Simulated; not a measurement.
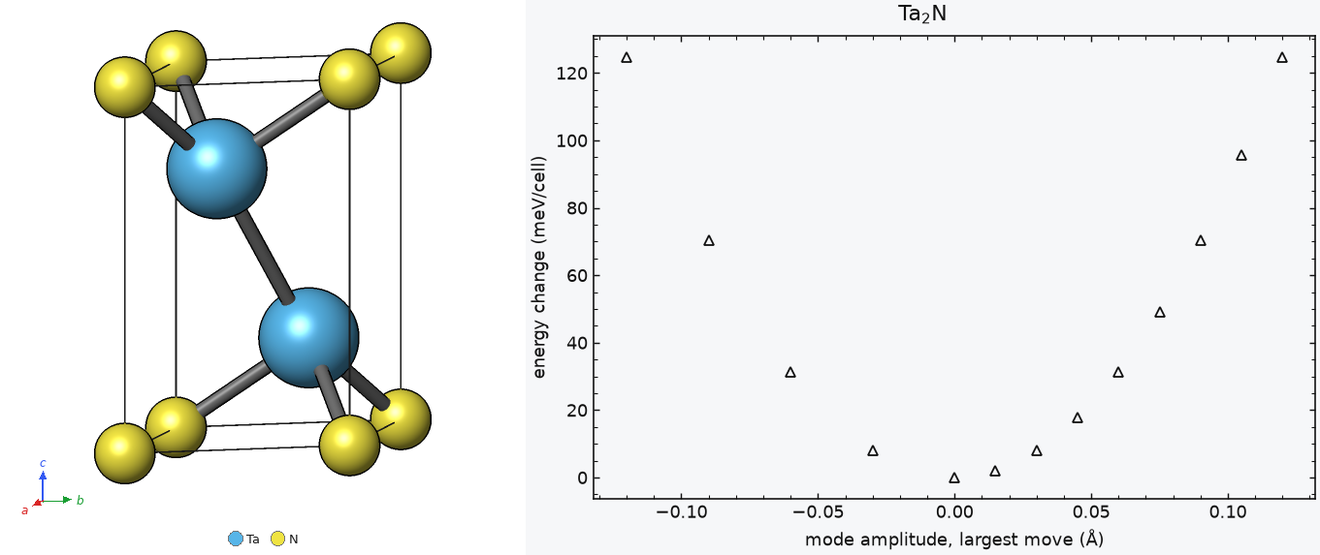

Calculation: a normal mode of the cell frozen into a crystal at growing amplitude, by plane-wave density functional theory with PAW datasets, free energies less that of the undisturbed cell; scalar-relativistic. Level: PBEsol, no spin polarisation.

- wave cutoff: 420 eV
- k mesh: 18×18×10
- occupations: Gaussian
- smearing width: 0.15 eV
- k shift: (0, 0, 0) (mesh steps)
- start: relaxed

Starting cell:
```
CELL_PARAMETERS angstrom
3.07862 0.00000 0.00000
-1.53931 2.66616 0.00000
0.00000 0.00000 4.82326
ATOMIC_POSITIONS crystal
Ta 0.66667 0.33333 0.74626
Ta 0.33333 0.66667 0.25374
N 0.00000 0.00000 0.00000
```

Displacement pattern for amplitude 1 (x, y, z for each atom, in the order of the cell):
| atom | x | y | z |
| --- | --- | --- | --- |
| Ta1 | 0.00 | 0.00 | −0.04 |
| Ta2 | 0.00 | 0.00 | −0.04 |
| N3 | 0.00 | 0.00 | 1.00 |

Figure. Energy change against mode amplitude for Ta₂N, space group P-3m1 (No. 164). The cell is drawn beside the plot.

The points at mode amplitude −0.09, −0.03, 0.06 and 0.12 follow from computed ones by symmetry.

The energy rises on both sides of the starting structure, which is therefore the lowest of these points. The energy change is 124.7 meV/cell at mode amplitude −0.120 Å and 124.7 meV/cell at 0.120 Å; the lowest computed point is at mode amplitude 0.000 Å (0.0 meV/cell), in a single well. The harmonic force constant k (E = k x²/2 near the start) is 17.5 eV/Å². The phonon wavenumber is 572 cm⁻¹.

Note: no spin polarisation, a magnetic state may lie lower.

Cost: 9 of the runs behind this (PBEsol single point; inputs of 3 atoms) needed 3.1 to 5.1 s of wall time each (median 5 s), on 2 threads of Intel Xeon 6975P-C (Granite Rapids). Launch command: `dft run input.yaml --threads 2 --pin off --max-ram 5120MiB --backend cpu --events-out ev --progress --plain --runs-dir out`. The hosts were shared, so the times are rough. The program was a development build.
